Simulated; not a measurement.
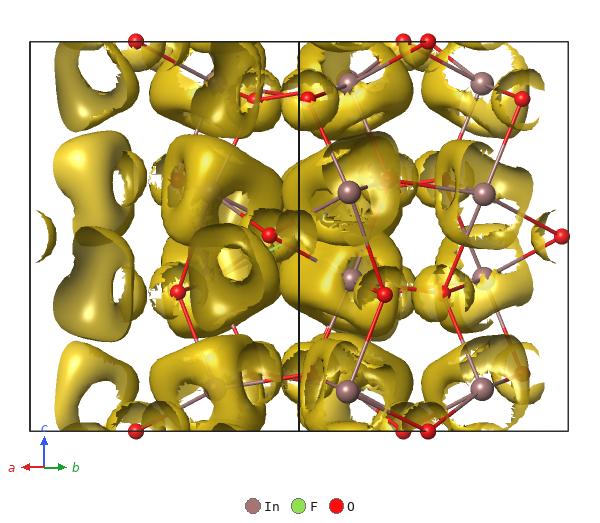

Figure 1: F on an oxygen site in In2O3 (40-site supercell, charge −1 at the neutral defect's positions). Change of density from the neutral defect, for each electron added, positive where density is gained: yellow surfaces at +0.003, none at −0.003 1/Å³, in the supercell (defect at the centre) seen along [110] (the regions close to the nuclei are left out). Cores are masked to 0.9 Å (In), 0.6 Å (F) and 0.6 Å (O).

Host space group R-3c; k mesh 3×3×3, Gaussian smearing of 0.05 eV; spin-polarised; the charge is compensated by a uniform background, with no correction for the cell's size. Periodic copies of the defect are only 8.0 Å apart, so its states may overlap. The defect started at one place with small seeded moments; other sites and spin states weren't tried.

Level of theory: DFT PBE, scalar-relativistic, plane waves, PAW.

In a PAW calculation such maps are meaningful between the atoms, not at the nuclei.

**Does the defect hold the charge?**

The map is the change of the whole density, so it holds the host's screening as well as the carrier: under 10 % of it stands above the even share that like atoms far from the site hold, and about 15 % lies on the five atoms within 2.5 Å of the site, out of 40. Shares are sums over atomic cells sized by the Bader volumes. Neither charge state keeps a moment in this calculation; in the one with an odd electron count both spins share partly filled bands, which isn't shown to be the ground state. The neutral cell has no gap at its Fermi level: its highest electrons sit in a partly filled band, so moments needn't be whole; PBE's narrow gaps, its spreading of carriers and the small cell can add to this.

Time and hardware: 4 timed runs behind this (inputs of 40 atoms) needed 12 s to 9.2 min of wall time each, on 4 threads of Arm Neoverse V1. Launch command: `dft run input.yaml --threads 4 --pin off --max-ram 10240MiB --backend cpu --events-out ev --progress --plain --runs-dir out`. The machines were shared, and the program was a development build.
